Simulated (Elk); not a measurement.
System: Te.

```xyz
3
Lattice="4.4469 0.0000 0.0000 -2.2235 3.8512 0.0000 0.0000 0.0000 5.9149" Properties=species:S:1:pos:R:3 pbc="T T T"
Te    1.6254    2.8152    2.9575
Te   -0.5981    1.0360    4.9291
Te    1.1962    0.0000    0.9858
```

Space group P3₂21.

Level of theory: Kohn-Sham DFT of a periodic cell, PBE, APW+lo with extra local orbitals in Elk.

**What can the converged electron density and electron localisation function tell about the bonding?**

Te–Te (2.86 Å): ρ at the midpoint is about 0.39 e/Å³; the ELF peaks at about 0.65 between the atoms.

**Does the calculation give a band gap?**

It is gapped, with a Kohn–Sham gap of 0.63 eV at the computed k-points (the band edges may lie off the mesh, which would make the gap smaller).

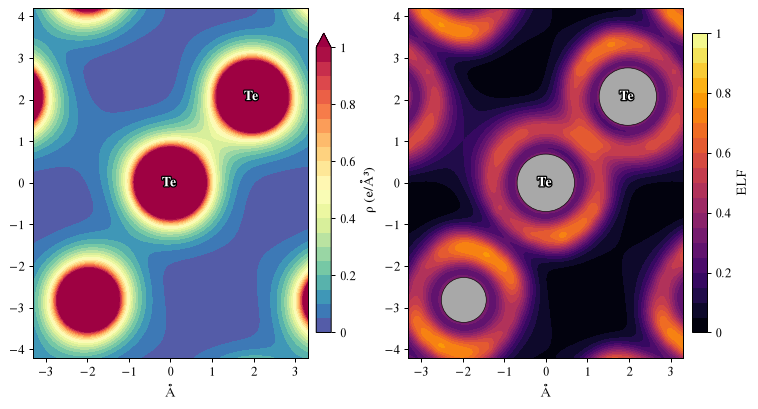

Computed electron density and electron localisation function on the (110) plane of the conventional cell, in this order. Grey discs cover the atomic cores in the ELF map. Atoms just off the plane (Te, 0.4 Å away) can leave unmarked features too.

The calculation treats all electrons.

Time and hardware: the PBE single point behind this (3 atoms in its input) took 4.6 min (wall time) on 4 threads of Arm Neoverse N1. Launch command: `OMP_NUM_THREADS=4 elk`. The host was shared with other jobs.
